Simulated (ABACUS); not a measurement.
# Energy of LaP along an even scaling of the cell

System: LaP (Fm-3m, 2 atoms in the cell).
Method: Kohn-Sham DFT of a periodic cell, PBE, PseudoDojo NC SR 0.4.1 PBE standard, no spin polarisation (ABACUS 3.10.1).

The 7 runs differ only in the geometry, by an even scaling of the cell at fixed fractional positions. The structure derives from an entry of the Crystallography Open Database.

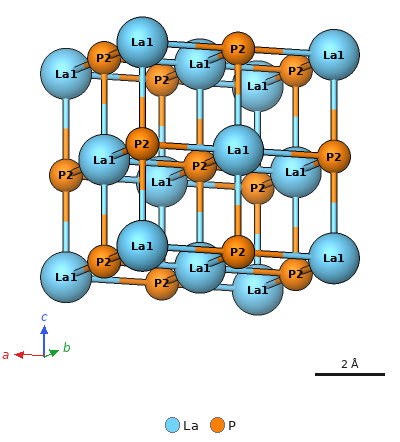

Figure 1. The structure of run 4 (ball-and-stick view of the cell 4 times as large as that of the calculation, set on its symmetry axes, seen at an oblique angle; atoms are numbered from 1 in the order of the input).

### Input file of run 4
```
INPUT_PARAMETERS
suffix              LaP
calculation         scf
basis_type          pw
pseudo_dir          ./
symmetry            1
dft_functional      pbe
ecutwfc             111
pseudo_rcut         10
nspin               1
nbands              12
ks_solver           dav
smearing_method     fd
smearing_sigma      0.00367493
scf_thr             1e-08
scf_nmax            100
mixing_type         broyden
mixing_beta         0.7
cal_force           1
cal_stress          1
kpar                4
```

### File STRU of run 4
```
ATOMIC_SPECIES
La 138.9055 La.upf
P 30.9738 P.upf

LATTICE_CONSTANT
1.8897261246

LATTICE_VECTORS
0.0000000000 3.0125000000 3.0125000000
3.0125000000 0.0000000000 3.0125000000
3.0125000000 3.0125000000 0.0000000000

ATOMIC_POSITIONS
Direct

La
0.0
1
0.0000000000 0.0000000000 0.0000000000 1 1 1

P
0.0
1
0.5000000000 0.5000000000 0.5000000000 1 1 1
```

### File KPT of run 4
```
K_POINTS
0
Gamma
8 8 8 0 0 0
```

Command:
```bash
OMP_NUM_THREADS=1 mpirun -np 4 abacus > log
```

Lattice vectors (Å) and fractional positions of run 4:
```
   0.000000    3.012500    3.012500
   3.012500    0.000000    3.012500
   3.012500    3.012500    0.000000
La  0.000000  0.000000  0.000000
P   0.500000  0.500000  0.500000
```

Run 5 differs from it as follows:
```diff
-0.0000000000 3.0125000000 3.0125000000
-3.0125000000 0.0000000000 3.0125000000
-3.0125000000 3.0125000000 0.0000000000
+0.0000000000 3.0324509125 3.0324509125
+3.0324509125 0.0000000000 3.0324509125
+3.0324509125 3.0324509125 0.0000000000
```

### Results, with one run withheld

```csv
run,volume per atom (Å³),"free energy per atom, from the lowest run given (meV)",pressure (GPa)
1,25.699,35.41,6.20
2,26.245,17.55,4.28
3,26.792,5.93,2.54
4,27.339,0.00,0.95
5,27.886,?,?
6,28.432,3.21,−1.81
7,28.979,11.45,−3.01
```

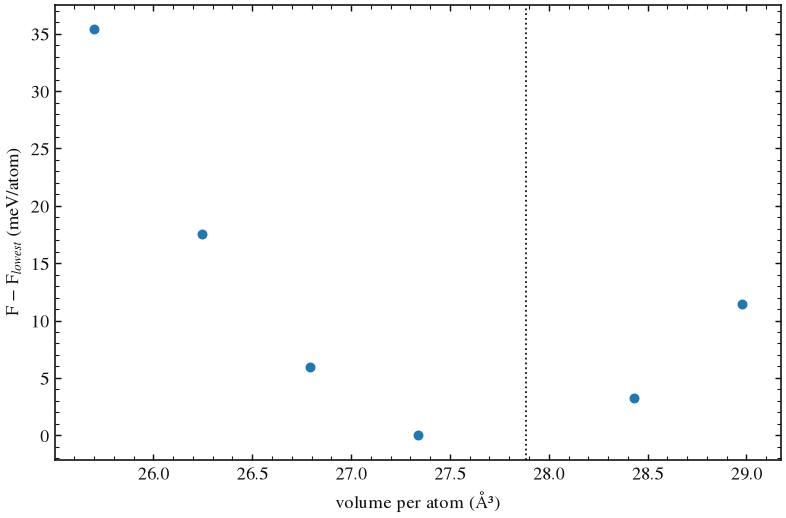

Figure 2. Free energy per atom of the runs given; the dotted line marks run 5.

What should run 5 give?

A cubic polynomial in V^(−2/3) (the Birch–Murnaghan form), fitted to the 6 runs given, misses them by under 0.01 meV per atom. With x = V^(−2/3) − 0.11055 Å⁻², it reads F = 0.94876 + 3055.8 x + 1.1716e+06 x² − 1.0363e+06 x³ (meV per atom). At run 5 it gives −0.74 meV per atom, and the run itself gives −0.75. The slope of the fit gives a pressure −dF/dV of −0.49 GPa there, and the run prints −0.50 GPa. The fit has its minimum at 27.694 Å³ per atom, where V d²F/dV² gives 72.2 GPa: the bulk modulus at this level, since symmetry fixes the shape and the positions.

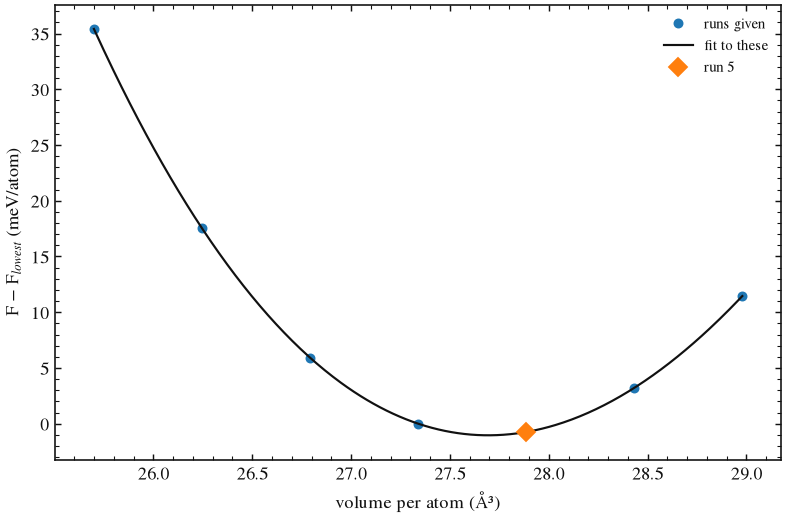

Figure 3. The fit and the withheld run.

### Some lines of the output (run 5)
```
[...]
                          Volume (Bohr^3) = 376.364
                             Volume (A^3) = 55.7713
 E_Fermi        0.6495681927         8.8378286603
 E_Fermi        0.6581155837         8.9541218815
 E_Fermi        0.6524668169         8.8772664661
 E_Fermi        0.6552249384         8.9147926340
 E_Fermi        0.6551791584         8.9141697653
 E_Fermi        0.6552394212         8.9149896819
 E_KS(sigma->0) -84.2971532209       -1146.9216089839
 E_Fermi        0.6552468734         8.9150910748
 final etot is -1146.9223673 eV
 EFERMI = 8.9150910748 eV
 TOTAL-PRESSURE: -4.961889 KBAR
 !FINAL_ETOT_IS -1146.9223673081628476 eV
```

Run times: 7 timed runs behind this (PBE equation of state; inputs of 2 atoms) took 18 to 21 s of wall time each (median 19 s), on 4 MPI ranks of Intel Xeon Platinum 8488C (Sapphire Rapids). The hosts were shared with other jobs, which can slow a run.
